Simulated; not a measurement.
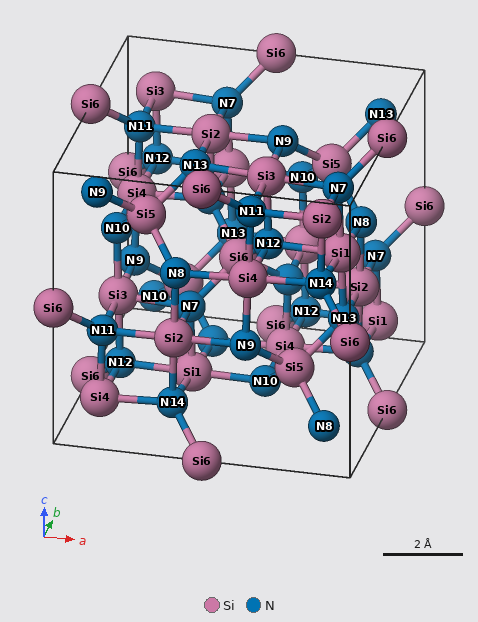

The structure as given in the input (ball-and-stick view of the cell 4 times as large as that of the calculation, set on its symmetry axes, seen at an oblique angle; atoms are numbered from 1 in the order of the input). An atom can appear more than once, as a periodic image. Near neighbours in the periodic cell (some may lie outside the picture): Si has 6 N at 1.89 Å; Si has 4 N at 1.79 Å; N has 4 Si at 1.79 to 1.89 Å.

**Two runs on Si3N4**

System: Si3N4 (14 atoms in the cell).
Method of run A: DFT PBE, scalar-relativistic, plane waves, PAW, no spin polarisation.

The structure derives from a Materials Project entry. Text and figures count atoms from 1; the logs count them from 0 in places.

## Input file, run A
```yaml
crystal:
  lattice:
    - [0.0, 3.8946186242, 3.8946186242]
    - [3.8946186242, 0.0, 3.8946186242]
    - [3.8946186242, 3.8946186242, 0.0]
  atoms:
    - { symbol: Si, position: [0.125, 0.125, 0.625] }
    - { symbol: Si, position: [0.125, 0.625, 0.125] }
    - { symbol: Si, position: [0.625, 0.125, 0.125] }
    - { symbol: Si, position: [0.125, 0.125, 0.125] }
    - { symbol: Si, position: [0.75, 0.75, 0.75] }
    - { symbol: Si, position: [0.5, 0.5, 0.5] }
    - { symbol: "N", position: [0.3675422895, 0.3675422895, 0.3675422895] }
    - { symbol: "N", position: [0.3526268684, 0.8824577105, 0.8824577105] }
    - { symbol: "N", position: [0.8824577105, 0.8824577105, 0.3526268684] }
    - { symbol: "N", position: [0.8824577105, 0.3526268684, 0.8824577105] }
    - { symbol: "N", position: [0.3675422895, 0.3675422895, 0.8973731316] }
    - { symbol: "N", position: [0.3675422895, 0.8973731316, 0.3675422895] }
    - { symbol: "N", position: [0.8824577105, 0.8824577105, 0.8824577105] }
    - { symbol: "N", position: [0.8973731316, 0.3675422895, 0.3675422895] }
basis:
  ecutwfc: 420
kpoints:
  mp_grid: { grid: [6, 6, 6] }
  band_path:
    path:
      - [[0.0, 0.0, 0.0], [0.5, 0.0, 0.5], [0.625, 0.25, 0.625]]
      - [[0.375, 0.375, 0.75], [0.0, 0.0, 0.0], [0.5, 0.5, 0.5], [0.5, 0.25, 0.75], [0.5, 0.0, 0.5]]
    npoints: 10
hamiltonian:
  xc: pbe
scf:
  occupations: { method: gaussian, width: 0.02 }
  n_extra_bands: 35
output:
  forces: true
  stress: true
  eigenvalues: true
  populations: true
  dos: { projected: true, de: 0.02, nscf_kmesh: { grid: [9, 9, 9] } }
  bader: false
  write_density: true
  write_potential: true
  elf: true
  volumetric_format: npy
```

Launched with:
```bash
dft run input.yaml --threads 4 --pin off --max-ram 10240MiB --backend cpu --events-out ev --progress --plain --runs-dir out
```

Hardware: 4 threads of Intel Xeon @ 2.50GHz (Skylake/Cascade Lake), 189 GiB of memory available, shared host.

## Output, shortened to warnings, some set-up lines, iterations and results (run A)
```
Basis set: ecut = 420 eV, 2277 PW (Γ), exchange–correlation on 80×80×80 points (8 copies of the dense FFT grid, shifted against one another)
Symmetry: 48 space group operations
k-points: 16 of 216
Initial density: superposition of atomic densities (neutral atoms: chi_scale 0, normalization atom), corrected by the library's trained network
[...]
SCF iter   1: F=—  HF=-6899.809537 eV  |F-HF|=—  |Δ(HF+E_count)|=         —  Δρ=4.08e-3  dr2=3.22e-2  ethr=1.77e-3  ⟨swp⟩=5.9  Hψ=5286  notcnv=0  defer=82
SCF iter   2: F=—  HF=-6899.802252 eV  |F-HF|=—  |Δ(HF+E_count)|=   7.28e-3  Δρ=1.98e-3  dr2=8.69e-3  ethr=5.02e-5  ⟨swp⟩=2.0  Hψ=1353  notcnv=0  defer=452
SCF iter   3: F=—  HF=-6899.800812 eV  |F-HF|=—  |Δ(HF+E_count)|=   1.44e-3  Δρ=3.51e-4  dr2=1.49e-4  ethr=1.36e-5  ⟨swp⟩=2.0  Hψ=1075  notcnv=0  defer=463
SCF iter   4: F=—  HF=-6899.800789 eV  |F-HF|=—  |Δ(HF+E_count)|=   2.27e-5  Δρ=1.20e-4  dr2=8.10e-6  ethr=2.33e-7  ⟨swp⟩=2.1  Hψ=1028  notcnv=0  defer=463
SCF iter   5: F=—  HF=-6899.800710 eV  |F-HF|=—  |Δ(HF+E_count)|=   7.96e-5  Δρ=1.12e-5  dr2=8.58e-8  ethr=1.27e-8  ⟨swp⟩=2.2  Hψ=1040  notcnv=0  defer=463
SCF iter   6: F=-6899.800710 eV  HF=-6899.800710 eV  |F-HF|=9.38e-9  |Δ(HF+E_count)|=   1.21e-7  Δρ=2.53e-6  dr2=1.71e-8  ethr=1.34e-10  ⟨swp⟩=12.8  Hψ=7809  notcnv=0
SCF 1 converged in 6 iterations: F = -6899.800710 eV  dr2 = 1.71e-8
NSCF: frozen V_eff on 62 k-points
NSCF: frozen V_eff on 35 k-points
SCF converged after 6 iterations
Free energy (F): -6899.800710 eV
Harris-Foulkes:  -6899.800710 eV  (|F-HF|=9.38e-9)
Internal energy: -6899.800710 eV  (E = F + TS)
E sigma→0 (E₀):  -6899.800710 eV
Fermi energy:    12.640445 eV
--- Per-component energies (eV) ---
  E_band       = 270.749346
  E_kinetic    = 1360.229447
  E_local      = -1484.077621  (includes V_loc(G=0)·N_el)
  E_nonlocal   = 501.649309
  E_hartree    = 491.976639
  E_xc         = -831.423680
  E_vxc        = -919.179455  (∫ρ·V_xc dr)
  E_paw        = -4098.094776  (= ΣΔE_a)
  E_vpaw       = -171.823125  (= ΣTr[D̂ρ^β])
  E_aug_tail   = 0.000852  (compensation charges beyond the density's cutoff)
  E_ewald      = -2840.060881
  E_smearing   = -0.000000  (= −TS)
  E_closure    = 0.000000  (closes the sum)
  Σ components = -6899.800710   (vs F -6899.800710, Δ=0.00e0)
--- Forces (eV/Å), atoms counted from 1 ---
  atom   1  Si    -0.00000000     0.00000000     0.00000000
  atom   2  Si    -0.00000000     0.00000000     0.00000000
  atom   3  Si    -0.00000000     0.00000000    -0.00000000
  atom   4  Si    -0.00000000     0.00000000    -0.00000000
  atom   5  Si    -0.00000000    -0.00000000    -0.00000000
  atom   6  Si    -0.00000000    -0.00000000    -0.00000000
  atom   7  N     -0.00010170    -0.00010170    -0.00010170
  atom   8  N      0.00010170    -0.00010170    -0.00010170
  atom   9  N     -0.00010170    -0.00010170     0.00010170
  atom  10  N     -0.00010170     0.00010170    -0.00010170
  atom  11  N      0.00010170     0.00010170    -0.00010170
  atom  12  N      0.00010170    -0.00010170     0.00010170
  atom  13  N      0.00010170     0.00010170     0.00010170
  atom  14  N     -0.00010170     0.00010170     0.00010170
  max |Σ_I F_I| component: 1.03e-16 eV/Å
--- Stress (GPa, compression-positive) ---
        0.004174      -0.000000      -0.000000
       -0.000000       0.004174       0.000000
        0.000000       0.000000       0.004174
  P = ⅓ Tr σ = 0.0042 GPa (0.042 kbar)
--- Löwdin populations: 14 sites ---
  site symbol       q [e]
     0     Si      2.6808
     1     Si      2.6808
     2     Si      2.6808
     3     Si      2.6808
     4     Si      2.6370
     5     Si      2.6370
     6      N      5.8969
     7      N      5.8969
     8      N      5.8969
     9      N      5.8969
    10      N      5.8969
    11      N      5.8969
    12      N      5.8969
    13      N      5.8969
  spilling = 0.012925 (of n_electrons = 64.000000)
```

The input of run B differs as follows (lines with − go, lines with + come):
```diff
-  ecutwfc: 420
+  ecutwfc: 500
-  xc: pbe
+  xc: r2scan
-  write_density: true
-  write_potential: true
-  elf: true
-  volumetric_format: npy
```

How does run B compare with run A?

The total energies belong to different methods, so their difference says nothing on which is more stable or more accurate. The gap on the mesh goes from 3.34 to 3.93 eV. The pressure goes from 0.00 to −7.05 GPa. The largest force goes from 0.000 to 0.066 eV/Å. The functional changes from PBE to r2SCAN. The SCF takes 7 iterations against 6. The plane waves at Γ go from 2277 to 2975. On the same kind of shared host run B took about 1.6 times as long.

## Output, shortened to warnings, some set-up lines, iterations and results (run B)
```
Basis set: ecut = 500 eV, 2975 PW (Γ), exchange–correlation on 180×180×180 points (64 copies of the dense FFT grid, shifted against one another)
Symmetry: 48 space group operations
k-points: 16 of 216
Initial density: superposition of atomic densities (neutral atoms: chi_scale 0, normalization atom), corrected by the library's trained network
[...]
SCF iter   1: F=—  HF=-6927.914640 eV  |F-HF|=—  |Δ(HF+E_count)|=         —  Δρ=7.60e-3  dr2=6.62e-2  dr2_τ=1.43e0  ethr=1.77e-3  ⟨swp⟩=6.0  Hψ=5407  notcnv=0  defer=67
SCF iter   2: F=—  HF=-6928.541156 eV  |F-HF|=—  |Δ(HF+E_count)|=   6.27e-1  Δρ=6.04e-3  dr2=3.24e-2  dr2_τ=5.54e-4  ethr=1.03e-4  ⟨swp⟩=3.0  Hψ=1929  notcnv=0  defer=470
SCF iter   3: F=—  HF=-6928.540096 eV  |F-HF|=—  |Δ(HF+E_count)|=   1.06e-3  Δρ=2.93e-3  dr2=9.82e-3  dr2_τ=8.31e-4  ethr=5.07e-5  ⟨swp⟩=2.1  Hψ=1207  notcnv=0  defer=470
SCF iter   4: F=—  HF=-6928.538458 eV  |F-HF|=—  |Δ(HF+E_count)|=   1.64e-3  Δρ=3.32e-4  dr2=7.32e-5  dr2_τ=3.83e-5  ethr=1.53e-5  ⟨swp⟩=2.0  Hψ=1175  notcnv=0  defer=470
SCF iter   5: F=—  HF=-6928.538552 eV  |F-HF|=—  |Δ(HF+E_count)|=   9.39e-5  Δρ=1.13e-4  dr2=8.58e-6  dr2_τ=6.15e-7  ethr=1.14e-7  ⟨swp⟩=2.0  Hψ=1026  notcnv=0  defer=470
SCF iter   6: F=—  HF=-6928.538554 eV  |F-HF|=—  |Δ(HF+E_count)|=   2.83e-6  Δρ=3.13e-5  dr2=8.80e-7  dr2_τ=3.91e-8  ethr=1.34e-8  ⟨swp⟩=2.6  Hψ=1209  notcnv=0  defer=470
SCF iter   7: F=-6928.538555 eV  HF=-6928.538555 eV  |F-HF|=9.39e-10  |Δ(HF+E_count)|=   1.81e-7  Δρ=2.14e-6  dr2=5.53e-9  dr2_τ=3.55e-10  ethr=1.56e-10  ⟨swp⟩=11.6  Hψ=6558  …
SCF 1 converged in 7 iterations: F = -6928.538555 eV  dr2 = 5.53e-9
NSCF: frozen V_eff on 62 k-points
NSCF: frozen V_eff on 35 k-points
SCF converged after 7 iterations
Free energy (F): -6928.538555 eV
Harris-Foulkes:  -6928.538555 eV  (|F-HF|=9.39e-10)
Internal energy: -6928.538555 eV  (E = F + TS)
E sigma→0 (E₀):  -6928.538555 eV
Fermi energy:    12.715536 eV
--- Per-component energies (eV) ---
  E_band       = 237.858203
  E_kinetic    = 1366.266986
  E_local      = -1484.090027  (includes V_loc(G=0)·N_el)
  E_nonlocal   = 490.134294
  E_hartree    = 498.139885
  E_xc         = -807.736015
  E_vxc        = -1008.356125  (∫ρ·V_xc dr)
  E_paw        = -4150.497868  (= ΣΔE_a)
  E_vpaw       = -176.012652  (= ΣTr[D̂ρ^β])
  E_aug_tail   = 0.000186  (compensation charges beyond the density's cutoff)
  E_vtau       = 53.637398  (kinetic-family band-sum trace: ∫τ·v_τ [+ j·A + Jᵃ·Aᵃ] dr)
  E_ewald      = -2840.060881
  E_core_change = -0.695115  (= ΣΔE_core)
  E_smearing   = -0.000000  (= −TS)
  E_closure    = -0.000000  (closes the sum)
  Σ components = -6928.538555   (vs F -6928.538555, Δ=0.00e0)
--- Forces (eV/Å), atoms counted from 1 ---
  atom   1  Si    -0.00000000     0.00000000     0.00000000
  atom   2  Si    -0.00000000     0.00000000     0.00000000
  atom   3  Si    -0.00000000    -0.00000000    -0.00000000
  atom   4  Si    -0.00000000     0.00000000     0.00000000
  atom   5  Si     0.00000000     0.00000000     0.00000000
  atom   6  Si     0.00000000     0.00000000    -0.00000000
  atom   7  N     -0.03785836    -0.03785836    -0.03785836
  atom   8  N      0.03785836    -0.03785836    -0.03785836
  atom   9  N     -0.03785836    -0.03785836     0.03785836
  atom  10  N     -0.03785836     0.03785836    -0.03785836
  atom  11  N      0.03785836     0.03785836    -0.03785836
  atom  12  N      0.03785836    -0.03785836     0.03785836
  atom  13  N      0.03785836     0.03785836     0.03785836
  atom  14  N     -0.03785836     0.03785836     0.03785836
  max |Σ_I F_I| component: 4.86e-17 eV/Å
--- Stress (GPa, compression-positive) ---
       -7.051242       0.000000       0.000000
       -0.000000      -7.051242       0.000000
        0.000000      -0.000000      -7.051242
  P = ⅓ Tr σ = -7.0512 GPa (-70.512 kbar)
--- Löwdin populations: 14 sites ---
  site symbol       q [e]
     0     Si      2.6136
     1     Si      2.6136
     2     Si      2.6136
     3     Si      2.6136
     4     Si      2.5749
     5     Si      2.5749
     6      N      5.9430
     7      N      5.9430
     8      N      5.9430
     9      N      5.9430
    10      N      5.9430
    11      N      5.9430
    12      N      5.9430
    13      N      5.9430
  spilling = 0.013312 (of n_electrons = 64.000000)
```

## The two runs side by side

```csv
quantity,run A,run B
outcome,converged,converged
free energy per atom (eV),−492.8429,−494.8956
gap on the mesh (eV),3.34,3.93
pressure (GPa),0.00,−7.05
largest force (eV/Å),0.000,0.066
SCF iterations,6,7
irreducible k-points,16,16
plane waves at Γ,2277,2975
wall time (shared host),18 s,27 s
```

For run B: The cell is under a tension of 7.1 GPa at this level, so it is not at its volume of zero pressure.
